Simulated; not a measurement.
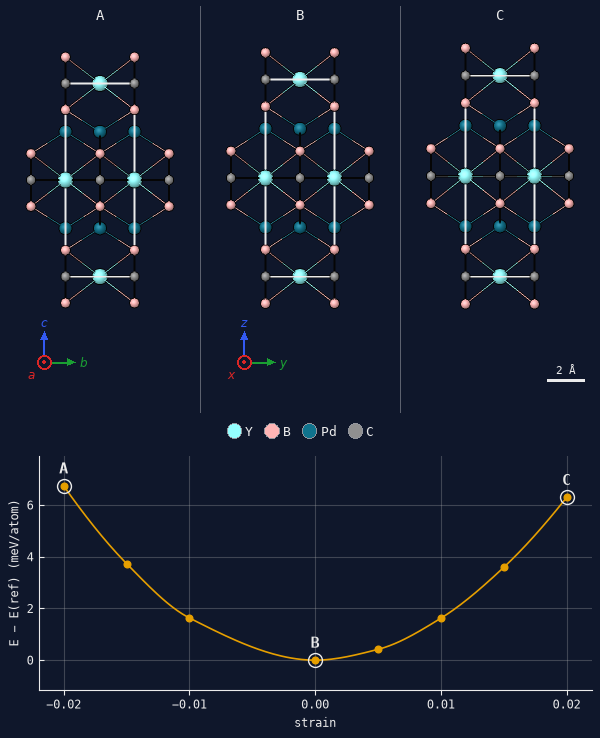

A scan of solid YB2Pd2C (I4/mmm): the cell is strained along z alone, with the atoms kept at their fractional coordinates. x, y and z are the Cartesian axes of the input. The lettered frames are marked on the plot. Style: ball-and-stick. Shown: the conventional cell (2 times the calculation's cell), repeated 1 × 1 × 1 with one cell outlined, along the a axis. Lengths and directions refer to the drawn axes.

Method: DFT PBE, scalar-relativistic, plane waves, PAW. Set-up: plane-wave cutoff 420 eV; k-point mesh 18 × 18 × 18; occupations gaussian; smearing width 0.15 eV; no spin polarisation. Energies (free energies at the smearing named) are counted from the relaxed crystal.

### Describe the profile.

Of the computed points the lowest is at the strain 0.00, 0.00 meV/atom. At the ends of the scan the energy is 6.74 meV/atom (−0.02) and 6.29 meV/atom (0.02). The curvature at zero strain, (1/V) d²E/dε², is about 410 GPa; it is C₃₃ with clamped ions. The distortion keeps the space group I4/mmm. At the strain −0.02 the cell of the drawing goes c 10.779 → 10.563 Å.

The computed points:

| strain | E − E(ref) (meV/atom) |
| --- | --- |
| −0.020 | 6.74 |
| −0.015 | 3.74 |
| −0.010 | 1.63 |
| 0.000 | 0.00 |
| 0.005 | 0.42 |
| 0.010 | 1.62 |
| 0.015 | 3.59 |
| 0.020 | 6.29 |

Time and hardware: 8 of the runs behind this (PBE single point; inputs of 6 atoms) needed 53 to 85 s of wall time each (median 55 s), on one thread of Arm Neoverse V1. Launch command: `dft run input.yaml --threads 1 --pin off --max-ram 2560MiB --backend cpu --events-out ev --progress --plain --runs-dir out`. The hosts were shared with other jobs. The program was a development build.
